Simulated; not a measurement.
**Band-structure calculation, with input and output: HgSe (part 1 of 2)**

- system: HgSe (slab, 10 atoms in the cell)
- method: DFT PBE, scalar-relativistic, plane waves, PAW, no spin polarisation

The structure derives from an entry of the Crystallography Open Database. It belongs to a series of runs on one base structure; here: bands of the relaxed slab. Figures and captions count atoms from 1; the log counts them from 0 in places.

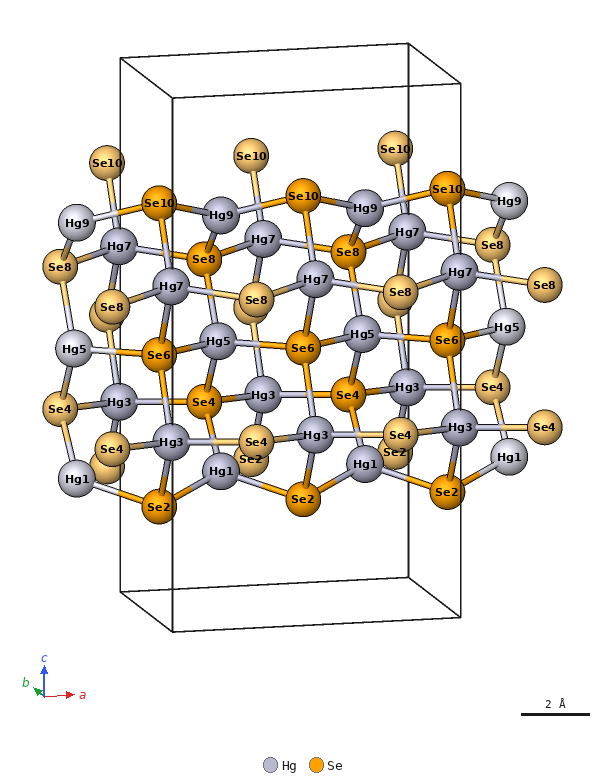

Fig. 1: The input geometry (ball-and-stick view of the 2 × 1 repeat of the cell, with the vacuum cut short, seen slightly off an axis; neighbours outside the cell are drawn fainter; atoms are numbered from 1 in the order of the input).

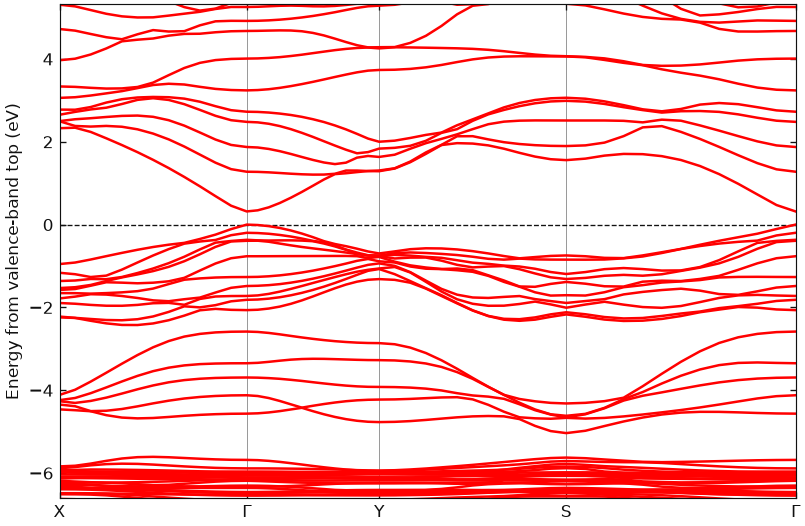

Fig. 2: Band structure along X–Γ–Y–S–Γ, with energies from the valence-band top. There is a gap of 0.32 eV on this path, direct, at Γ.

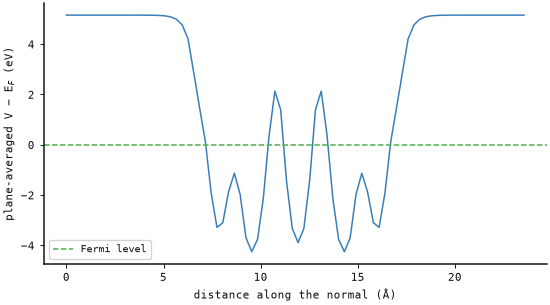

Fig. 3: Plane average of the electrostatic potential energy of an electron across the cell, from the Fermi level. The vacuum level lies 5.16 eV above the Fermi level.

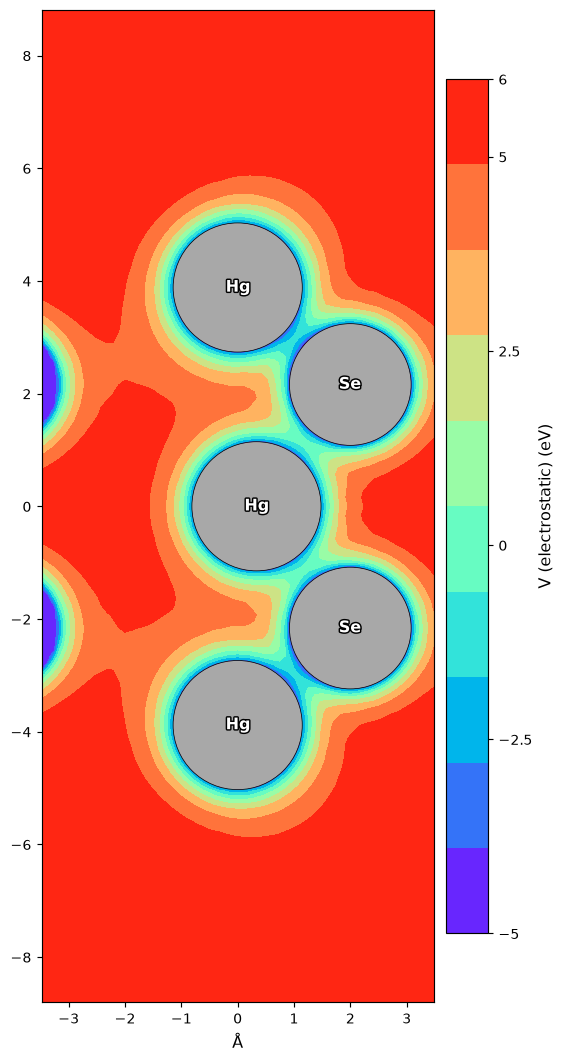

Fig. 4: Electrostatic potential energy of an electron on the (100) plane of the calculation cell, a cut from vacuum to vacuum. Grey discs, where drawn, cover atomic cores. Atoms in the plane: Hg and Se. The plotted fields are those of the smooth pseudo-waves, so they aren't physical inside the PAW spheres.

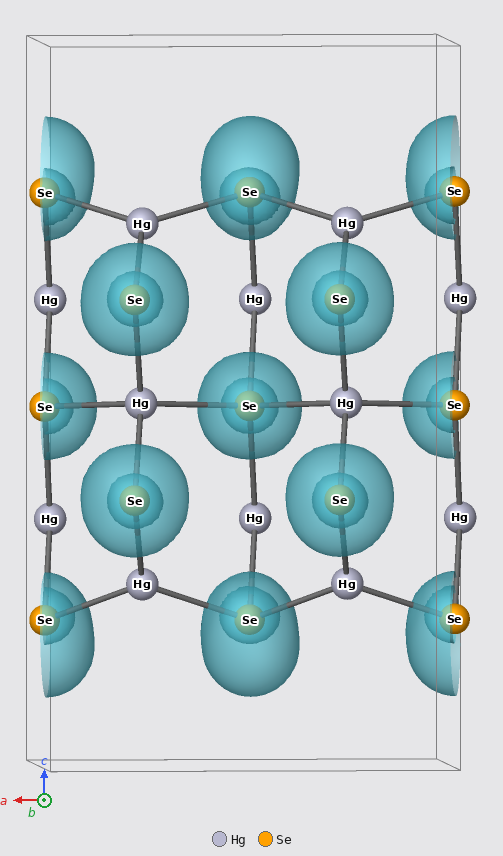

Fig. 5: Isosurface of the electron localisation function at 0.7 (cyan), seen at an oblique angle. Only the valence region is drawn (cores and ρ < 0.01 e/Å³ removed). Sticks mark near contacts. Counts are for one cell; the picture repeats the cell along the surface. Along the contacts the grid gives the following. Hg–Se (2.63 Å): the ELF peaks at about 0.75 in the valence shell of Se, 0.8 Å from its nucleus, and drops to about 0.25 between the two atoms. Hg–Se (2.71 Å): the ELF peaks at about 0.80 in the valence shell of Se, 0.8 Å from its nucleus, and drops to about 0.20 between the two atoms.

These pictures come from the run below.

### Input
```yaml
crystal:
  lattice:
    - [4.4266594705, 0.0, 0.0]
    - [0.0, 6.2602418592, 0.0]
    - [0.0, 0.0, 23.853318941]
  atoms:
    - { symbol: Hg, position: [0.5, 0.4504540487, 0.3372140953] }
    - { symbol: Se, position: [0.0, 0.2536606349, 0.3070150562] }
    - { symbol: Hg, position: [0.0, 0.0220758106, 0.4009944076] }
    - { symbol: Se, position: [0.5, 0.769748784, 0.4093900552] }
    - { symbol: Hg, position: [0.5, 0.5037032819, 0.4999931684] }
    - { symbol: Se, position: [0.0, 0.2542621371, 0.4999973567] }
    - { symbol: Hg, position: [0.0, 0.0220108367, 0.5990327845] }
    - { symbol: Se, position: [0.5, 0.7697637584, 0.5905904443] }
    - { symbol: Hg, position: [0.5, 0.4505568265, 0.6627784223] }
    - { symbol: Se, position: [0.0, 0.2537638811, 0.6929942095] }
basis:
  ecutwfc: 420
kpoints:
  mp_grid: { grid: [8, 6, 1] }
  band_path:
    path: [[0.5, 0, 0], [0, 0, 0], [0, 0.5, 0], [0.5, 0.5, 0], [0, 0, 0]]
    npoints: 12
hamiltonian:
  xc: pbe
scf:
  occupations: { method: gaussian, width: 0.1 }
  n_extra_bands: 26
output:
  forces: true
  eigenvalues: true
  populations: true
  fatbands: true
  write_density: true
  write_potential: true
  elf: true
  volumetric_format: npy
efield:
  axis: 3
  dipole_correction: true
  ramp_width: 0.04
```

Run as:
```bash
dft run input.yaml --threads 4 --pin off --max-ram 10240MiB --backend cpu --events-out ev --progress --plain --runs-dir out
```

### Output
```
scf.n_extra_bands = 26 over 90 filled bands (N_el = 180.0): the run solves 116 bands
Engine: dft, aarch64-unknown-linux-gnu
Pseudopotentials: kind: paw
Pseudopotential: Hg, paw, valence charge 20, recommended cutoff 420 eV (normal), Hg.paw
Pseudopotential: Se, paw, valence charge 16, recommended cutoff 420 eV (normal), Se.paw
Functional definition: PBE
  parameter kappa = 0.804
  parameter beta = 0.06672455060314922
  exchange = pbe_x(kappa = kappa, mu = beta*pi^2/3)
  correlation = pbe_c(beta = beta)
Crystal: 10 atoms, lattice volume = 661.022 Å³
Basis set: ecut = 420 eV, 12989 PW (Γ), exchange–correlation on 60×90×320 points (8 copies of the dense FFT grid, shifted against one another)
Bands: 116, of which v1, the nominal top of the filled ones, is band 90 counted from 1 (89 counted from 0)
Symmetry: 2 space group operations
Space group: Pm (ITA 6), of the structure as read, at distance tolerance 8.7e-5 Å
k-points: 20 of 48 (time reversal used)
Non-local potential: Hg, projectors of the file, l = 0: 3, l = 1: 2, l = 2: 2, l = 3: 1
Non-local potential: Se, projectors of the file, l = 0: 2, l = 1: 2, l = 2: 3, l = 3: 1
PAW form: soft (Blöchl's): semilocal exchange-correlation on the pseudo side does not see the compensation charge
PAW one-centre angular grid: Hg, 590 points (default); XC on 64 Gauss nodes
PAW one-centre angular grid: Se, 590 points (default); XC on 64 Gauss nodes
Initial density: superposition of atomic densities (neutral atoms: chi_scale 0, normalization atom), corrected by the library's trained network
Initial wavefunctions: pseudopotential atomic-orbital guess
Functional: x = pbe(κ = 0.804, μ = 0.2195149727645171), c = pbe(β = 0.06672455060314922)
```

The PBE single point behind this (10 atoms in its input) took 3.5 min of wall time on 4 threads of Arm Neoverse V1, with a peak memory of 3.5 GiB. The host was shared, so the time is rough. The program was a development build.
